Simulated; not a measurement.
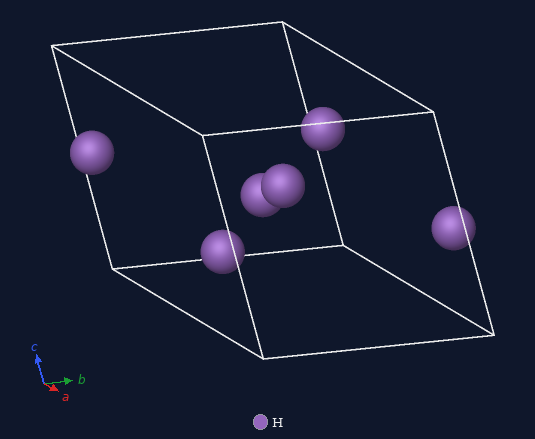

Structure drawing (ball-and-stick), viewed slightly off an axis. The parallelepiped is the conventional unit cell.

Pairs joined by sticks: H–H up to 0.85 Å (cut-off distances).

Question: How many atoms make up the cell?

Answer: 4 (hydrogen), counting shared atoms by their share.

Question: State the space group and its number.

Answer: C2/m (No. 12).

Question: To which atoms is each H bonded?

Answer: Each H has one H.

Question: How do the bonded atoms link up through the crystal?

Answer: The bonds build separate H2 groups.

It derives from a structure listed in the Materials Project. The cell was then strained or its atoms displaced on purpose. It went into a calculation with the program.

The PBEsol single point behind this (2 atoms in its input) took 8.1 s (wall time) on one thread (processor not recorded). The program was a development build.
